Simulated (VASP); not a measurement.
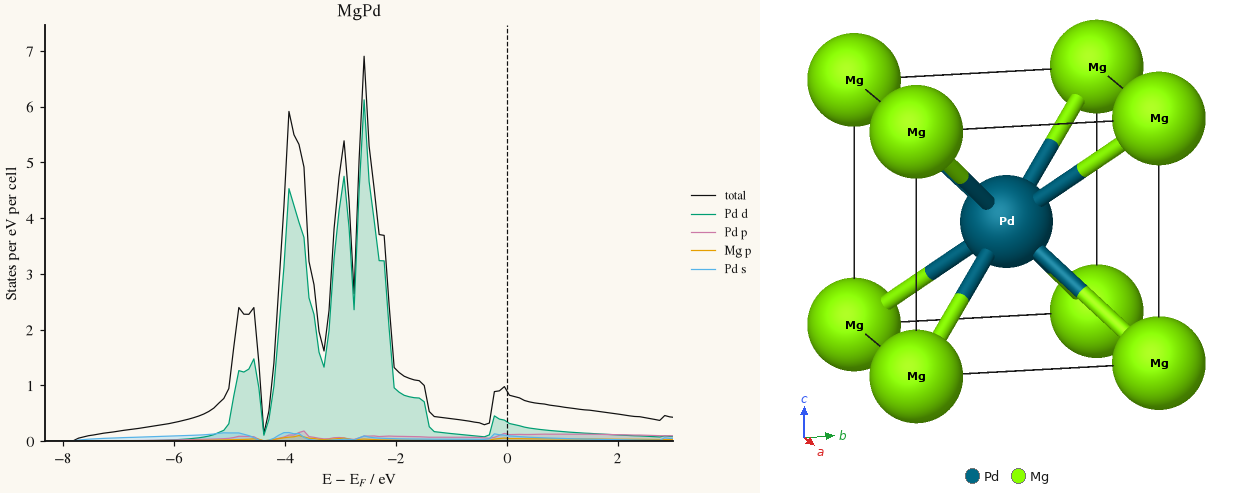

Density of states, beside the structure. Energies are counted from the Fermi level. The partial curves are projected inside the PAW spheres; the rest of the total lies in parts that aren't drawn and between the spheres.

The material is CsCl-type MgPd, space group Pm-3m, 2 atoms in the cell; cubic a = 3.137 Å.

Computed with VASP 6.6.1: PBE, VASP PAW PBE potentials, release 64 (Pd, Mg), no spin polarisation, no spin-orbit coupling, 11×11×11 k mesh in the self-consistent step, 520 eV cutoff, Fermi-Dirac smearing of 0.1 eV.

### What is the density of states at the Fermi level?

It is a metal. The density of states is about 0.89 per eV and cell at the Fermi level (mean within 0.1 eV) and changes fast nearby: within 0.3 eV it runs from 0.43 to 0.98 per eV and cell.

### What carries the states at the Fermi level?

By projected weight, the states within 0.3 eV of the Fermi level are Pd d (57 %), Pd p (18 %) and Pd s (16 %).

The density of states was taken on a 17×17×17 mesh. The cell was derived from a database entry in an earlier step, so it needn't be the measured one.

Time and hardware: the VASP run behind this (2 atoms in its input) took 23 s of wall time on one MPI rank of Intel Xeon Platinum 8375C (Ice Lake). Launch command: `mpirun -np 1 vasp_std > vasp.out`. The host was shared with other jobs, which can slow a run.
